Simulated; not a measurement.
Here is a crystal structure:

```
In Sb
1.0
     4.68000    0.00000    0.00000
    -2.34000    4.05300    0.00000
     0.00000    0.00000    7.70248
In Sb
2 2
Direct
  0.33333 0.66667 0.49938
  0.66667 0.33333 0.99938
  0.33333 0.66667 0.12512
  0.66667 0.33333 0.62512
```

Give a crystallographic description of this input.

Answer. Chemical formula InSb. The space group is P6_3mc (No. 186); the lattice is primitive hexagonal. The structure is of the kind named wurtzite. Cell content 2 In, 2 Sb; Z = 2. Each In atom has four Sb in a tetrahedral arrangement at 2.87 to 2.88 Å around it. Sb is linked to four In in a tetrahedral arrangement at 2.87 to 2.88 Å. The bonds build a three-dimensional framework.

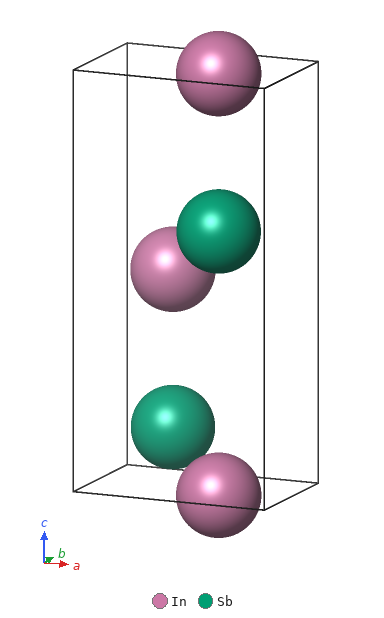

Shown here is a spheres-only view of the crystal, taken slightly off an axis. The conventional unit cell is outlined; an atom on or near a face, edge or corner is repeated at each equivalent position. Colours: indium pink, antimony teal.

The model was built from a structure listed in the Materials Project, with elements exchanged, so it need not be a known form of the compound. This is the structure after a relaxation with DFT PBE, scalar-relativistic, plane waves, PAW.

Cost: the PBE cell relaxation behind this (8 atoms in its input) took 5.8 min on one thread of AMD EPYC 7R43 (Zen 3), with a peak memory of 1.3 GiB. The command was `dft run input.yaml --threads 1 --pin off --max-ram 2560MiB --backend cpu --events-out ev --progress --plain --runs-dir out`. The host was shared with other jobs. The program was a development build.
